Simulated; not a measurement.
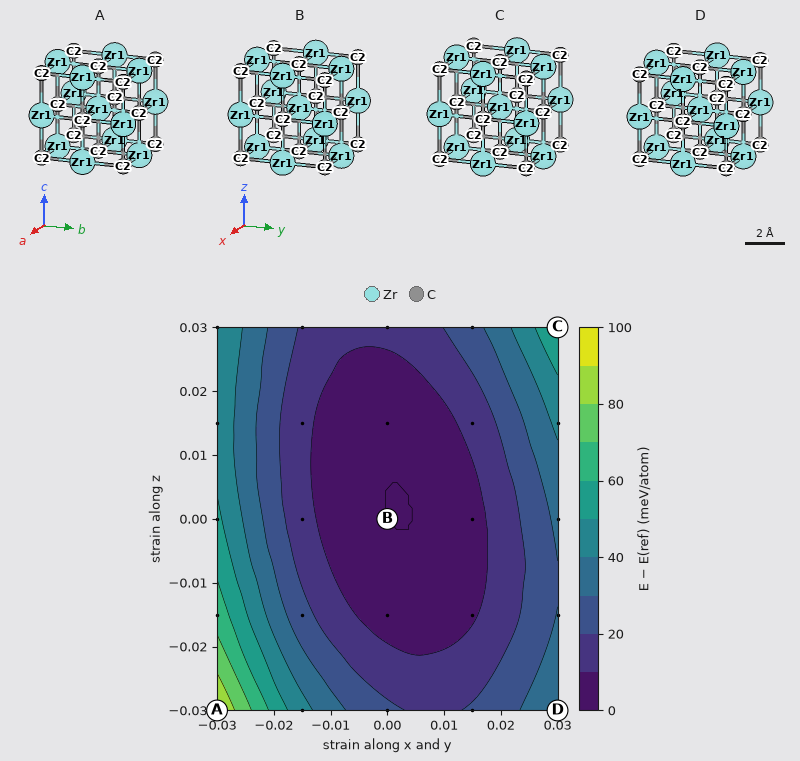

Energy scan for solid ZrC (Fm-3m), in which the cell is strained equally along x and y and separately along z, with the atoms kept at their fractional coordinates. x, y and z are the Cartesian axes of the input. The map is interpolated between the computed points (dots). The lettered frames are marked on it. The picture is a ball-and-stick view of the conventional cell (4 times the calculation's cell), seen slightly off an axis. Lengths and directions refer to the drawn axes.

Level of theory: DFT PBE, scalar-relativistic, plane waves, PAW. (plane-wave cutoff 420 eV; k-point mesh 18 × 18 × 18; occupations gaussian; smearing width 0.15 eV; no spin polarisation). Energies (free energies at the smearing named) are counted from the cell as listed in its source, which wasn't relaxed.

What does the map show?

In pairs of (strain along x and y; strain along z): the lowest computed point lies at (0.000, 0.000) (0.0 meV/atom), the highest at (−0.030, −0.030) (90.2 meV/atom). The valley is tilted: raising the in-plane strain is made harder by raising the strain along z. Over the ranges scanned the energy rises more along the first axis, the in-plane strain. The pressure runs from −15.6 GPa at (0.030, 0.030) to 26.1 GPa at (−0.030, −0.030). The frames lie at A (−0.030, −0.030): 90.2 meV/atom, B (0.000, 0.000): 0.0 meV/atom, C (0.030, 0.030): 59.1 meV/atom, D (0.030, −0.030): 38.5 meV/atom.

Cost: 25 of the runs behind this (PBE single point; inputs of 2 atoms) took 1.4 to 3.9 s of wall time each (median 3.3 s), on one thread of Arm Neoverse V2 (where recorded). Launch command of the longest: `dft run input.yaml --threads 1 --pin off --max-ram 2560MiB --backend cpu --events-out ev --progress --plain --runs-dir out`. Some hosts were shared with other jobs. The program was a development build.
